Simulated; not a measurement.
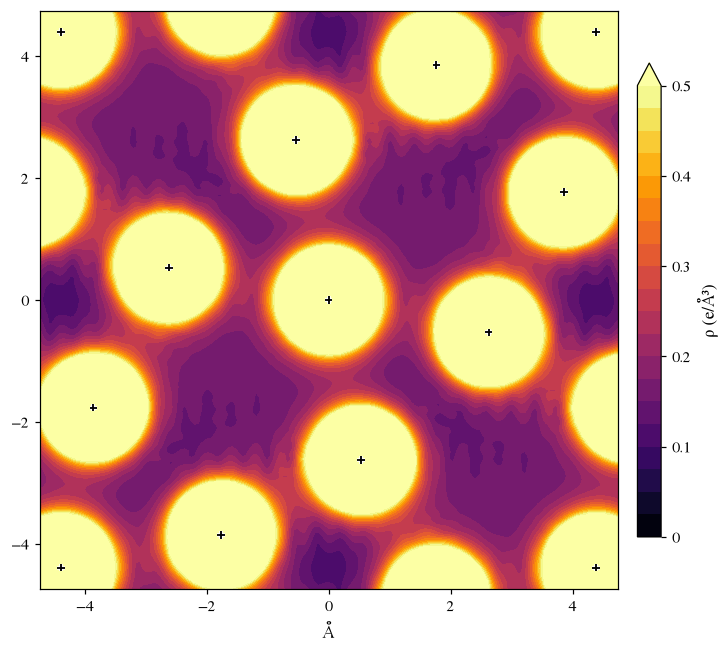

The valence pseudo-density on a plane through atoms (crosses mark nuclei in the plane).

Computed with DFT PBE, scalar-relativistic, plane waves, PAW.

Candidates:
A. RbZn13, a = 8.78 Å, b = 8.78 Å, c = 8.78 Å, α = 60.00°, β = 60.00°, γ = 60.00°. Space group Fm-3c; a structure from a database of computed crystals, not necessarily the ambient phase; started from the database_226 prototype, which need not be the ambient phase.
B. FeCo, a = 2.84 Å, b = 2.84 Å, c = 2.84 Å, α = 90.00°, β = 90.00°, γ = 90.00°. Space group Pm-3m; spin-polarised.
C. Sn, a = 5.75 Å, b = 5.75 Å, c = 3.13 Å, α = 90.00°, β = 90.00°, γ = 90.00°. Space group I4₁/amd; a structure from a database of computed crystals, not necessarily the ambient phase; changed on purpose from its base cell (volume × 0.91, shape and atoms relaxed); computed pressure about 6 GPa in this cell.

Which candidate gave the map?

Candidate A: RbZn13 on the (011) plane of the calculation cell, which holds Zn. Zn–Zn (2.61 Å): ρ at the midpoint is about 0.26 e/Å³. Zn–Zn (2.68 Å): ρ at the midpoint is about 0.23 e/Å³.

Wall time of the runs: PBE fixed-volume relaxation (2 atoms), 13 s; PBE cell relaxation (2 runs, 2 to 28 atoms), 45 s to 13 min each. They ran on one thread of various AMD EPYC and Arm Neoverse processors. The times give a sense of scale, and aren't a controlled comparison. The hosts were shared, so the times are rough. The program was a development build.
